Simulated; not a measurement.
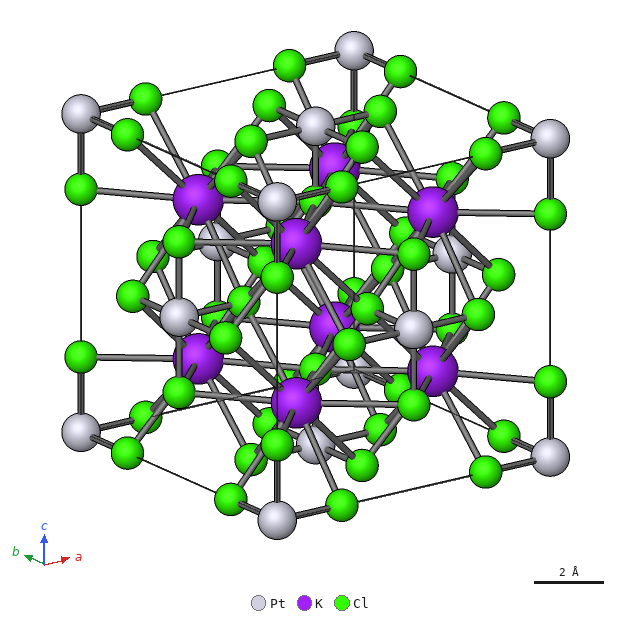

This ball-and-stick model is shown from a general direction. The conventional unit cell is outlined; an atom on or near a face, edge or corner is repeated at each equivalent position.

The composition is K2PtCl6.

Which atoms are bonded to K?

Answer. Each K has twelve Cl in a cuboctahedral arrangement at about 3.5 Å.

What extended units do the bonds make?

Answer. With all bonds counted the structure is a three-dimensional framework. Leaving out the bonds to K, what remains is separate PtCl6 groups.

Shown is a measured structure from the Crystallography Open Database, scaled to 99.3 % of the listed volume, as it stood before any relaxation. The program was used for an electronic-structure calculation on it.

The run behind this (9 atoms in its input) needed 81 s (wall time) on one thread (processor not recorded). The program was a development build.
